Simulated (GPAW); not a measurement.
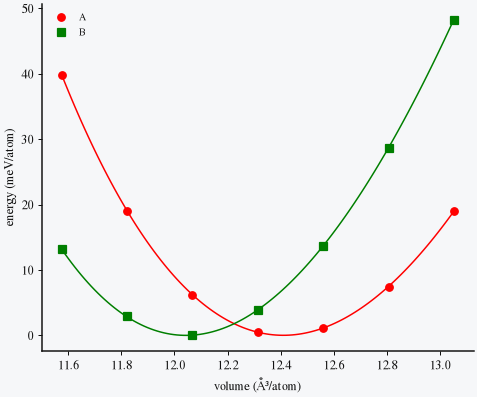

The figure compares two calculations of the energy against volume, each curve from its own zero. The first is for FeSi₂, space group P4/mmm (No. 123).

The cell holds 3 atoms.

Method: PAW DFT in plane waves, on a grid or in atomic orbitals, collinear spins; energies at scaled volumes of the given cell, shape and fractions fixed, counted from the fit's minimum, third-order Birch-Murnaghan fit (GPAW 26.7.0). Level: LDA, collinear spin.

- k mesh: 8×8×4
- occupations: Fermi–Dirac
- smearing width: 0.05 eV
- potentials: GPAW PAW data sets (gpaw data 1.2.1)
- wave cutoff: 600 eV
- program settings: basis pw

In the second, the level changes from LDA to r2SCAN.

Which of A and B is the second calculation, and what did the change do?

A. The equilibrium volume rises from 12.04 to 12.41 Å³/atom (+3.1 %) and the bulk modulus falls from 215 to 200 GPa (−7.0 %).

For LDA, limits of the calculation: the atomic fractions, and in a volume scan the shape, are frozen while scaling, which makes layered, chain and framework solids too stiff.

For r2SCAN, limits of the calculation: the atomic fractions, and in a volume scan the shape, are frozen while scaling, which makes layered, chain and framework solids too stiff.

V0 and the bulk modulus come from third-order Birch–Murnaghan fits.

Wall-clock times with 3 atoms in the input: r2SCAN equation of state, 5.2 min on 4 MPI ranks; LDA equation of state, 6.1 min on one thread. They ran on Arm Neoverse V1. This isn't a like-for-like benchmark. The hosts were shared with other jobs, which can slow a run.
